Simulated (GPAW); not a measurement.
# MnS (Fm-3m) in GPAW: further runs

One crystal, MnS, is run at these levels: PBE; tasks: single point.

All numbers are computed with GPAW 26.7.0; they aren't measurements. Logs are shortened: lines on timing, memory, paths and dates and some standing lists are left out, and cuts for length are marked. The log counts tension as positive stress, the text compression.

### Step 1. The crystal as given

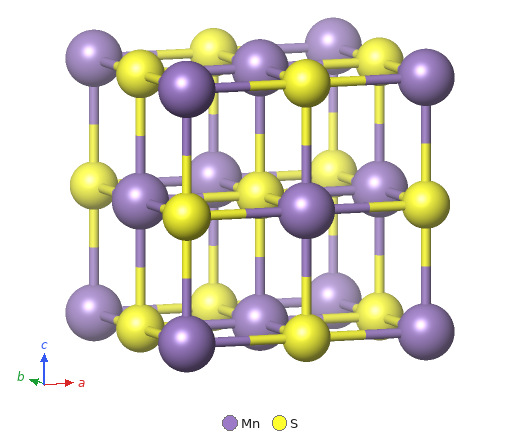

The structure, seen slightly off an axis (manganese light purple, sulfur yellow).

### Step 2. Single point, PBE, collinear spin, ferromagnetic start

Contents of run.py:

```python
from ase.dft.bandgap import bandgap
from ase.io import read, write
from ase.units import GPa
from gpaw import GPAW, PW

atoms = read('MnS.xyz')
atoms.set_initial_magnetic_moments([4.0, 0.0])

calc = GPAW(mode=PW(600),
            xc='PBE',
            kpts={'size': (9, 9, 9), 'gamma': True},
            occupations={'name': 'methfessel-paxton', 'order': 0, 'width': 0.020999999999999998},
            nbands=21,
            convergence={'density': 1e-05, 'energy': 1e-05},
            maxiter=150,
            txt='gpaw.txt')
atoms.calc = calc
energy = atoms.get_potential_energy()
forces = atoms.get_forces()
stress = atoms.get_stress()
calc.write('gs.gpw')
write('result.traj', atoms)
print(f'Energy: {energy:.6f} eV')
print('Forces (eV/A):')
print(forces.round(4))
print('Stress (GPa):', (stress / GPa).round(3))
print('Moments:', calc.get_magnetic_moments().round(3))
print('Fermi level:', round(calc.get_fermi_level(), 4), 'eV')
print(f'Gap: {bandgap(calc)[0]:.4f} eV, direct: {bandgap(calc, direct=True)[0]:.4f} eV')
```

Contents of MnS.xyz:

```xyz
2
Lattice="0.0000000000 2.6045000000 2.6045000000 2.6045000000 0.0000000000 2.6045000000 2.6045000000 2.6045000000 0.0000000000" Properties=species:S:1:pos:R:3 pbc="T T T"
Mn     0.0000000000      0.0000000000      0.0000000000
S      2.6045000000      2.6045000000      2.6045000000
```

Potentials or basis: GPAW PAW data sets (gpaw-data 1.2.1), pw.

Launch:

```bash
> OMP_NUM_THREADS=1 python run.py
```

gpaw.txt:

```text
__  _  _
 | _ |_)|_||  |
 |__||  | ||/\| - 26.7.0

Input parameters:
  mode=PW(ecut=600.0),
  convergence={'density': 1e-05, 'energy': 1e-05},
  kpts=MonkhorstPack(size=(9, 9, 9), gamma=True),
  maxiter=150,
  nbands=21,
  occupations=Occupations(name='methfessel-paxton', order=0, width=0.020999999999999998),
  xc=XC(name='PBE')

Diagonalizing LCAO Hamiltonian
Converting LCAO to pw mode

               S

       Mn

Atoms  # Å, Bohr magnetons
|   | symbol |        x |        y |        z |    initial magnetic moments |
|---|--------|----------|----------|----------|-----------------------------|
| 0 |     Mn | 0.000000 | 0.000000 | 0.000000 | ( 0.0000,  0.0000,  4.0000) |
| 1 |      S | 2.604500 | 2.604500 | 2.604500 | ( 0.0000,  0.0000,  0.0000) |

Unit cell  # Å
| periodic |        x |        y |        z |  lengths |    angles |
|----------|----------|----------|----------|----------|-----------|
|      yes | 0.000000 | 2.604500 | 2.604500 | 3.683319 | 60.000000 |
|      yes | 2.604500 | 0.000000 | 2.604500 | 3.683319 | 60.000000 |
|      yes | 2.604500 | 2.604500 | 0.000000 | 3.683319 | 60.000000 |

Number of symmetries: 48
Symmetry operations  # r_c * U_cc + t_c -> r_c
|    | kind |            matrix            |
|----|------|------------------------------|
|  0 |  σ   |  1, 0, 0,  1, 0,-1,  1,-1, 0 |
|  1 |  C2  |  1, 0, 0,  1,-1, 0,  1, 0,-1 |
|  2 |  E   |  1, 0, 0,  0, 1, 0,  0, 0, 1 |
|  3 |  σ   |  1, 0, 0,  0, 0, 1,  0, 1, 0 |
|  4 |  C4  |  1, 0,-1,  1, 0, 0,  1,-1, 0 |
|  5 |  S6  |  1, 0,-1,  1,-1, 0,  1, 0, 0 |
|  6 |  σ   |  1, 0,-1,  0, 1,-1,  0, 0,-1 |
|  7 |  C3  |  1, 0,-1,  0, 0,-1,  0, 1,-1 |
|  8 |  S6  |  1,-1, 0,  1, 0, 0,  1, 0,-1 |
|  9 |  C4  |  1,-1, 0,  1, 0,-1,  1, 0, 0 |
| 10 |  C3  |  1,-1, 0,  0,-1, 1,  0,-1, 0 |
| 11 |  σ   |  1,-1, 0,  0,-1, 0,  0,-1, 1 |
| 12 |  σ   |  0, 1, 0,  1, 0, 0,  0, 0, 1 |
| 13 |  C4  |  0, 1, 0,  0, 1,-1, -1, 1, 0 |
| 14 |  C3  |  0, 1, 0,  0, 0, 1,  1, 0, 0 |
| 15 |  S6  |  0, 1, 0, -1, 1, 0,  0, 1,-1 |
| 16 |  C2  |  0, 1,-1,  1, 0,-1,  0, 0,-1 |
| 17 |  σ   |  0, 1,-1,  0, 1, 0, -1, 1, 0 |
| 18 |  S4  |  0, 1,-1,  0, 0,-1,  1, 0,-1 |
| 19 |  C4  |  0, 1,-1, -1, 1, 0,  0, 1, 0 |
| 20 |  C3  |  0, 0, 1,  1, 0, 0,  0, 1, 0 |
| 21 |  σ   |  0, 0, 1,  0, 1, 0,  1, 0, 0 |
| 22 |  S6  |  0, 0, 1,  0,-1, 1, -1, 0, 1 |
| 23 |  C4  |  0, 0, 1, -1, 0, 1,  0,-1, 1 |
| 24 |  S4  |  0, 0,-1,  1, 0,-1,  0, 1,-1 |
| 25 |  C3  |  0, 0,-1,  0, 1,-1,  1, 0,-1 |
| 26 |  C2  |  0, 0,-1,  0,-1, 0, -1, 0, 0 |
| 27 |  S6  |  0, 0,-1, -1, 0, 0,  0,-1, 0 |
| 28 |  S4  |  0,-1, 1,  1,-1, 0,  0,-1, 0 |
| 29 |  C4  |  0,-1, 1,  0, 0, 1, -1, 0, 1 |
| 30 |  C2  |  0,-1, 1,  0,-1, 0,  1,-1, 0 |
| 31 |  σ   |  0,-1, 1, -1, 0, 1,  0, 0, 1 |
| 32 |  C3  |  0,-1, 0,  1,-1, 0,  0,-1, 1 |
| 33 |  S6  |  0,-1, 0,  0, 0,-1, -1, 0, 0 |
| 34 |  S4  |  0,-1, 0,  0,-1, 1,  1,-1, 0 |
| 35 |  C2  |  0,-1, 0, -1, 0, 0,  0, 0,-1 |
| 36 |  C2  | -1, 1, 0,  0, 1, 0,  0, 1,-1 |
| 37 |  S6  | -1, 1, 0,  0, 1,-1,  0, 1, 0 |
| 38 |  S4  | -1, 1, 0, -1, 0, 1, -1, 0, 0 |
| 39 |  C3  | -1, 1, 0, -1, 0, 0, -1, 0, 1 |
| 40 |  S6  | -1, 0, 1,  0, 0, 1,  0,-1, 1 |
| 41 |  C2  | -1, 0, 1,  0,-1, 1,  0, 0, 1 |
| 42 |  C3  | -1, 0, 1, -1, 1, 0, -1, 0, 0 |
| 43 |  S4  | -1, 0, 1, -1, 0, 0, -1, 1, 0 |
| 44 |  C2  | -1, 0, 0,  0, 0,-1,  0,-1, 0 |
| 45 |  i   | -1, 0, 0,  0,-1, 0,  0, 0,-1 |
| 46 |  σ   | -1, 0, 0, -1, 1, 0, -1, 0, 1 |
| 47 |  C2  | -1, 0, 0, -1, 0, 1, -1, 1, 0 |

BZ-sampling:
  Number of BZ points: 729
  Number of IBZ points: 35

  Monkhorst-Pack size: [9, 9, 9]
  Monkhorst-Pack shift: [0, 0, 0]

K-points  # in reciprocal-cell coordinates
|     |                                coordinates |     weight |
|-----|--------------------------------------------|------------|
|   0 | (  0.00000000,   0.00000000,   0.00000000) | 0.00137174 |
|   1 | (  0.11111111,   0.11111111,   0.00000000) | 0.00823045 |
|   2 | (  0.11111111,   0.11111111,   0.11111111) | 0.01097394 |
|   3 | (  0.22222222,   0.11111111,   0.11111111) | 0.01646091 |
|   4 | (  0.22222222,   0.22222222,   0.00000000) | 0.00823045 |
|   5 | (  0.22222222,   0.22222222,   0.11111111) | 0.03292181 |
|   6 | (  0.22222222,   0.22222222,   0.22222222) | 0.01097394 |
|   7 | (  0.33333333,   0.22222222,   0.11111111) | 0.03292181 |
|   8 | (  0.33333333,   0.22222222,   0.22222222) | 0.03292181 |
|   9 | (  0.33333333,   0.33333333,  -0.33333333) | 0.01646091 |
| ... |                                            |            |
|  34 | (  0.44444444,   0.44444444,   0.44444444) | 0.01097394 |

Plane wave coefficients: 1243
Cutoff: 600.0 eV

Spin-components: 2 (collinear spins)
Bands:           21
Projectors:      11
Spin-degeneracy: 1
Datatype:        complex128

Parallelization:
  kpt:    1
  domain: 1
  band:   1

Density:
  Valence electrons: 21.0
  Components: 2
  Grid points: [21 21 21]
  Charge: 0.0  # |e|

Potential:
  Grid points: [21 21 21]

species:
  Mn:
    name:    Manganese
    Z:       25.0
    valence: 15
    core:    10
    charge:  0.0  # [|e|]
    compensation charges:
      type: gauss
      rc: 0.38  # [Å]
      lmax: 2
    cutoffs:
      filter: 2.14  # [Å]
      core: 0.86  # [Å]
    projectors
    | kind |    occ | energy [eV] | rcut [Å] |
    |------|--------|-------------|----------|
    |   3s |  2.000 |     -85.859 |    1.275 |
    |   4s |  2.000 |      -5.106 |    1.275 |
    |   3p |  6.000 |     -54.597 |    1.281 |
    |   4p |  0.000 |      -1.371 |    1.281 |
    |   3d |  5.000 |      -6.771 |    1.138 |
    |    d |        |      20.441 |    1.138 |

    Using partial waves for Mn as LCAO basis

  S:
    name:    Sulfur
    Z:       16.0
    valence: 6
    core:    10
    charge:  0.0  # [|e|]
    compensation charges:
      type: gauss
      rc: 0.24  # [Å]
      lmax: 2
    cutoffs:
      filter: 1.77  # [Å]
      core: 1.66  # [Å]
    projectors
    | kind |    occ | energy [eV] | rcut [Å] |
    |------|--------|-------------|----------|
    |   3s |  2.000 |     -17.254 |    0.974 |
    |   3p |  4.000 |      -7.008 |    0.979 |
    |    s |        |       9.957 |    0.974 |
    |    p |        |      20.203 |    0.979 |
    |    d |        |       0.000 |    0.900 |

    Using partial waves for S as LCAO basis

Reference energy: -42371.707970  # eV

eigensolver:
  PPCG
  Converge bands: occupied
  niter=2

density mixing:
  MSR1-Mixer
  Pratt-step length: 0.05
  Maximum mixing coefficient: 0.75
  Old densities: 10
  SVD Regularization: 0.005
  Good broyden scale: 1.0
  Trust region scale: 1.0
  Backstep threshold: 4.0
  History deletion threshold: 6.0
  Fourier metric: weight=20.0, sigma=0.015

occupation numbers:
  Methfessel-Paxton:
    width: 0.0210  # eV
    order: 0

poisson solver:
  ecut: 4800.0  # eV

xc functional:
  name: PBE with 2 nearest neighbor stencil

convergence criteria:
- Maximum integral of absolute [dens]ity change: 1e-05 electrons / valence electron
- Maximum [total energy] change in last 3 cyles: 1e-05 eV / valence electron
- Maximum integral of absolute [eigenst]ate change: 4e-08 eV^2 / valence electron
maximum number of iterations: 150

SCF iterations
|iter     | |      energy | eigst |  dens |  magmom |
|---------|-|-------------|-------|-------|---------|
|iter:   1| |  -14.621770 | +0.02 |       |  +4.0039|
|iter:   2| |  -14.616179 | -2.04 | -1.13 |  +4.0312|
|iter:   3| |  -14.657446 | -2.39 | -1.16 |  +4.4234|
|iter:   4| |  -14.675950 | -2.57 | -1.65 |  +4.5442|
|iter:   5| |  -14.654908 | -3.04 | -1.73 |  +4.5932|
|iter:   6| |  -14.656935 | -4.02 | -2.25 |  +4.6682|
|iter:   7| |  -14.657067 | -5.07 | -2.73 |  +4.6929|
|iter:   8| |  -14.657081c| -5.64 | -3.05 |  +4.7064|
|iter:   9| |  -14.657081c| -7.06 | -3.86 |  +4.7053|
|iter:  10| |  -14.657082c| -7.88c| -4.39 |  +4.7057|
|iter:  11| |  -14.657082c| -8.74c| -5.19c|  +4.7057|

Converged in 11 steps
Energy contributions relative to reference atoms: (reference = -42371.707970)

Energy contributions:
  Kinetic:          14.880771
  Coulomb:         -12.616873
  Zero:              0.210508
  External:          0.000000
  Xc:              -17.131324
  Entropy:          -0.000328
  Spinorbit:         0.000000
  ----------------------------
  Free energy:     -14.657246
  Extrapolated:    -14.657082

dipole moment: (-11.465614, -11.465614, -11.465614)  # |e|*Ang

Total magnetic moment: (0.000000, 0.000000, 4.705732)

Local magnetic moments
|        x |        y |        z |
|----------|----------|----------|
| 0.000000 | 0.000000 | 4.157858 |  # Mn   0
| 0.000000 | 0.000000 | 0.108445 |  # S    1

Fermi level: 7.078
Eigenvalues  # (at kpt = [0.000, 0.000, 0.000])
| band index |      eig [eV] | occ [0-1] |      eig [eV] | occ [0-1] |
|------------|---------------|-----------|---------------|-----------|
|          0 |       -74.785 |     1.000 |       -70.146 |     1.000 |
|        ... |               |           |               |           |
|          3 |       -43.578 |     1.000 |       -39.039 |     1.000 |
|          4 |        -7.569 |     1.000 |        -7.274 |     1.000 |
|          5 |         3.691 |     1.000 |         5.346 |     1.000 |
|          6 |         3.691 |     1.000 |         5.346 |     1.000 |
|          7 |         3.691 |     1.000 |         5.346 |     1.000 |
|          8 |         3.800 |     1.000 |         7.374 |     0.000 |
|          9 |         3.800 |     1.000 |         7.374 |     0.000 |
|         10 |         5.138 |     1.000 |         7.374 |     0.000 |
|         11 |         5.138 |     1.000 |         7.409 |     0.000 |
|         12 |         5.138 |     1.000 |         7.409 |     0.000 |
|         13 |         8.701 |     0.000 |         9.763 |     0.000 |
|         14 |        15.599 |     0.000 |        16.661 |     0.000 |
|         15 |        15.599 |     0.000 |        16.661 |     0.000 |
|         16 |        15.599 |     0.000 |        16.661 |     0.000 |
|         17 |        17.639 |     0.000 |        17.853 |     0.000 |
|        ... |               |           |               |           |
|         20 |        19.134 |     0.000 |        20.881 |     0.000 |

No gap
No difference between direct/indirect transitions

Forces  # eV/Ang
|       x |        y |        z |
|---------|----------|----------|
| 0.00000 |  0.00000 | -0.00000 |  # Mn   0
| 0.00000 | -0.00000 | -0.00000 |  # S    1

Stress tensor  # eV/Ang^3
|        x |        y |        z |
|----------|----------|----------|
| 0.017841 | 0.000000 | 0.000000 |
| 0.000000 | 0.017841 | 0.000000 |
| 0.000000 | 0.000000 | 0.017841 |

# Writing to gs.gpw (mode='')
```

Run time: 44 s. Hardware: 1 thread of Arm Neoverse V1, shared host; peak memory 0.18 GiB.

Results:

```yaml
Free_energy: -14.6572 eV
Pressure: -2.9 GPa
Band_gap_on_the_k_mesh: none (metal or under the smearing width)
Net_moment: 4.71 μB per cell
Site_moments: Mn +4.16; S +0.11 μB
```

Caveat: a cell with one magnetic atom can't hold antiferromagnetic order, which such compounds often take. With open d or f shells a metallic result of PBE can be an artefact of self-interaction; +U or a hybrid may open a gap.

### Step 3. Single point, PBE, collinear spin, ferromagnetic start

run.py: that of step 2 with these lines changed.

```diff
@@ -1,3 +1,4 @@
+from ase import Atoms
 from ase.dft.bandgap import bandgap
-from ase.io import read, write
+from ase.io import write
 from ase.units import GPa
@@ -5,3 +6,9 @@
 
-atoms = read('MnS.xyz')
+atoms = Atoms(['Mn', 'S'],
+              cell=[[0.0, 2.6045, 2.6045],
+                    [2.6045, 0.0, 2.6045],
+                    [2.6045, 2.6045, 0.0]],
+              scaled_positions=[[0.0, 0.0, 0.0],
+                                [0.5, 0.5, 0.5]],
+              pbc=True)
 atoms.set_initial_magnetic_moments([4.0, 0.0])
@@ -11,3 +18,3 @@
             kpts={'size': (9, 9, 9), 'gamma': True},
-            occupations={'name': 'methfessel-paxton', 'order': 0, 'width': 0.020999999999999998},
+            occupations={'name': 'methfessel-paxton', 'order': 0, 'width': 0.022},
             nbands=21,
```

Potentials or basis: GPAW PAW data sets (gpaw-data 1.2.1), pw.

Launch:

```bash
> OMP_NUM_THREADS=1 python run.py
```

Wall time 44 s (1 thread of Arm Neoverse V1, shared host); peak memory 0.18 GiB.

The run converged. Its results:

| Property | Result |
| --- | --- |
| Free energy | -14.6573 eV |
| Pressure | -2.9 GPa |
| Band gap on the k mesh | none (metal or under the smearing width) |
| Net moment | 4.71 μB per cell |
| Site moments | Mn +4.16; S +0.11 μB |

Levels at points of the mesh, in eV from the Fermi level:
Spin up:
```
           k point  band 9  band 10  band 11  band 12  band 13  band 14  band 15  band 16  band 17
(0.00, 0.00, 0.00)   -3.28    -3.28    -1.94    -1.94    -1.94     1.62     8.52     8.52     8.52
```
Spin down:
```csv
k point,band 6,band 7,band 8,band 9,band 10,band 11
"(0.00, 0.00, 0.00)",-1.73,-1.73,-1.73,0.30,0.30,0.30
```

Caveat: a cell with one magnetic atom can't hold antiferromagnetic order, which such compounds often take. With open d or f shells a metallic result of PBE can be an artefact of self-interaction; +U or a hybrid may open a gap.

### Step 4. Single point, PBE, collinear spin, ferromagnetic start

run.py: that of step 3 with these lines changed.

```diff
@@ -1,4 +1,3 @@
-from ase import Atoms
 from ase.dft.bandgap import bandgap
-from ase.io import write
+from ase.io import read, write
 from ase.units import GPa
@@ -6,9 +5,3 @@
 
-atoms = Atoms(['Mn', 'S'],
-              cell=[[0.0, 2.6045, 2.6045],
-                    [2.6045, 0.0, 2.6045],
-                    [2.6045, 2.6045, 0.0]],
-              scaled_positions=[[0.0, 0.0, 0.0],
-                                [0.5, 0.5, 0.5]],
-              pbc=True)
+atoms = read('MnS.xyz')
 atoms.set_initial_magnetic_moments([4.0, 0.0])
@@ -18,3 +11,3 @@
             kpts={'size': (9, 9, 9), 'gamma': True},
-            occupations={'name': 'methfessel-paxton', 'order': 0, 'width': 0.022},
+            occupations={'name': 'methfessel-paxton', 'order': 0, 'width': 0.023},
             nbands=21,
```

MnS.xyz is that of step 2.

Potentials or basis: GPAW PAW data sets (gpaw-data 1.2.1), pw.

Launch:

```bash
> OMP_NUM_THREADS=1 python run.py
```

gpaw.txt:

```text
__  _  _
 | _ |_)|_||  |
 |__||  | ||/\| - 26.7.0

Input parameters:
  mode=PW(ecut=600.0),
  convergence={'density': 1e-05, 'energy': 1e-05},
  kpts=MonkhorstPack(size=(9, 9, 9), gamma=True),
  maxiter=150,
  nbands=21,
  occupations=Occupations(name='methfessel-paxton', order=0, width=0.023),
  xc=XC(name='PBE')

Diagonalizing LCAO Hamiltonian
Converting LCAO to pw mode

               S

       Mn

Atoms  # Å, Bohr magnetons
|   | symbol |        x |        y |        z |    initial magnetic moments |
|---|--------|----------|----------|----------|-----------------------------|
| 0 |     Mn | 0.000000 | 0.000000 | 0.000000 | ( 0.0000,  0.0000,  4.0000) |
| 1 |      S | 2.604500 | 2.604500 | 2.604500 | ( 0.0000,  0.0000,  0.0000) |

Unit cell  # Å
[... 234 lines left out ...]
|------------|---------------|-----------|---------------|-----------|
|          0 |       -74.784 |     1.000 |       -70.146 |     1.000 |
|        ... |               |           |               |           |
|          3 |       -43.577 |     1.000 |       -39.039 |     1.000 |
|          4 |        -7.569 |     1.000 |        -7.275 |     1.000 |
|          5 |         3.692 |     1.000 |         5.345 |     1.000 |
|          6 |         3.692 |     1.000 |         5.345 |     1.000 |
|          7 |         3.692 |     1.000 |         5.345 |     1.000 |
|          8 |         3.800 |     1.000 |         7.374 |     0.000 |
|          9 |         3.800 |     1.000 |         7.374 |     0.000 |
|         10 |         5.138 |     1.000 |         7.374 |     0.000 |
|         11 |         5.138 |     1.000 |         7.409 |     0.000 |
|         12 |         5.138 |     1.000 |         7.409 |     0.000 |
|         13 |         8.701 |     0.000 |         9.763 |     0.000 |
|         14 |        15.599 |     0.000 |        16.661 |     0.000 |
|         15 |        15.599 |     0.000 |        16.661 |     0.000 |
|         16 |        15.599 |     0.000 |        16.661 |     0.000 |
|         17 |        17.639 |     0.000 |        17.852 |     0.000 |
|        ... |               |           |               |           |
|         20 |        19.134 |     0.000 |        20.881 |     0.000 |

No gap
No difference between direct/indirect transitions

Forces  # eV/Ang
|        x |        y |        z |
|----------|----------|----------|
| -0.00000 |  0.00000 | -0.00000 |  # Mn   0
| -0.00000 | -0.00000 | -0.00000 |  # S    1

Stress tensor  # eV/Ang^3
|         x |         y |         z |
|-----------|-----------|-----------|
|  0.017928 | -0.000000 | -0.000000 |
| -0.000000 |  0.017928 | -0.000000 |
| -0.000000 | -0.000000 |  0.017928 |

# Writing to gs.gpw (mode='')
```

stdout:

```text
Energy: -14.657089 eV
Forces (eV/A):
[[-0.  0. -0.]
 [-0. -0. -0.]]
Stress (GPa): [ 2.872  2.872  2.872 -0.    -0.    -0.   ]
Moments: [4.157 0.108]
Fermi level: 7.078 eV
Gap: 0.0000 eV, direct: 0.0000 eV
```

Wall time 43 s (1 thread of Arm Neoverse V1, shared host); peak memory 0.18 GiB.

Results:

* Free energy: -14.6573 eV
* Pressure: -2.9 GPa
* Band gap on the k mesh: none (metal or under the smearing width)
* Net moment: 4.70 μB per cell
* Site moments: Mn +4.16; S +0.11 μB

Caveat: a cell with one magnetic atom can't hold antiferromagnetic order, which such compounds often take.

### Step 5. The runs side by side

```tsv
smearing	gap on the mesh (eV)	pressure (GPa)	moment (μB)
gaussian 0.021 eV	none	-2.9	4.71
gaussian 0.022 eV	none	-2.9	4.71
gaussian 0.023 eV	none	-2.9	4.70
```

Alike in all rows: task single point; level PBE; potentials or basis GPAW PAW data sets (gpaw-data 1.2.1), pw; spin collinear, ferromagnetic start; cell as given; k mesh 9 × 9 × 9; cutoff (eV) 600.

Every run on the cell as given and a fine mesh finds a metal.

Caveats: a cell with one magnetic atom can't hold antiferromagnetic order, which such compounds often take.

Total energies depend on the potentials used, so only differences within one code and one set of settings carry meaning.
